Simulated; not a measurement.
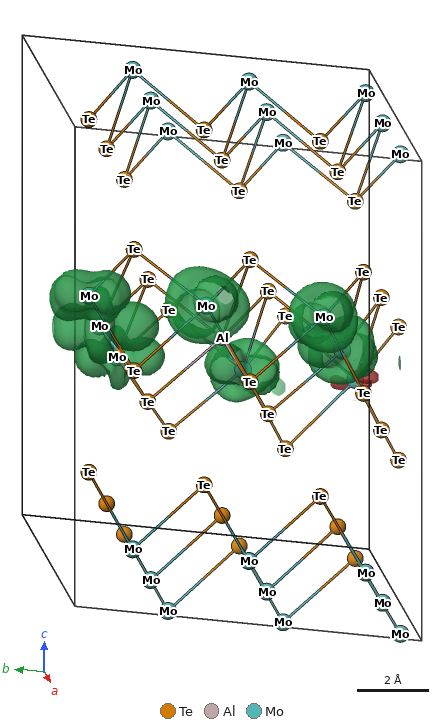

Figure. Al on a molybdenum site in Te2Mo (54-site supercell, partly relaxed, largest force 0.22 eV/Å). Spin density (up less down): green surfaces at +0.006 and red ones at −0.006 e/Å³, in the supercell (defect at the centre) seen at an oblique angle.

Host space group P6_3/mmc; k mesh 3×3×1, Gaussian smearing of 0.05 eV; spin-polarised. The defect started at one place with small seeded moments; other sites and spin states weren't tried.

All numbers below come from DFT PBE, scalar-relativistic, plane waves, PAW.

In a PAW calculation such maps are meaningful between the atoms, not at the nuclei.

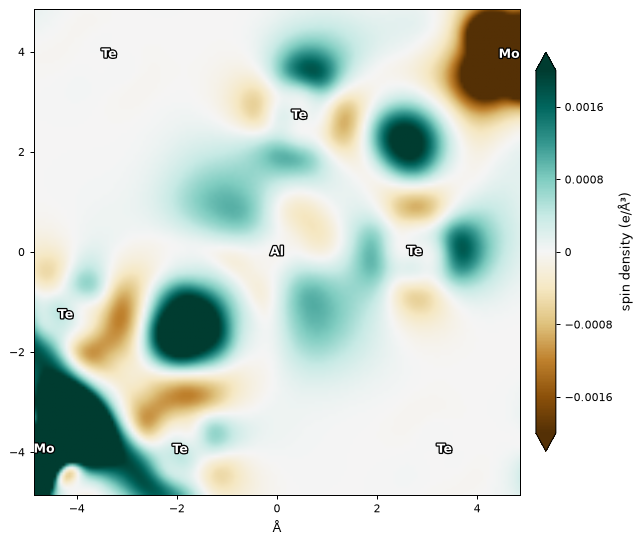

Second picture: a map on a plane through the defect site (centre) and two of its neighbours; periodic copies of the defect may show near the edges.

**What does the spin density show?**

The supercell carries 0.7 μB, not a whole number, so levels are partly filled under the smearing.
- The unpaired spin sits mostly on a few atoms away from the site: about 10 % lies on the seven atoms within 2.8 Å of the site, out of 54. The largest shares are on two Mo atoms 3.7 Å from the site (30 % together), three Mo atoms 3.7 Å from the site (30 % together), one Mo atom 6.1 Å from the site (10 %) and one Mo atom 3.7 Å from the site (under 10 %).
- Shares are sums over atomic cells sized by the Bader volumes.
- The cell has no gap at its Fermi level, so the moment rests on partly filled levels; PBE's spreading of carriers and the small cell can cause this, and an isolated defect may keep a whole moment.

Cost: of two timed runs behind this (inputs of 54 atoms), the shorter needed 21 s of wall time and the longer 9.7 min, on 8 threads of Arm Neoverse V2. Launch command: `dft run input.yaml --threads 8 --pin off --max-ram 16384MiB --backend cpu --events-out ev --progress --plain --runs-dir out`. The hosts were shared, so the times are rough. The program was a development build.
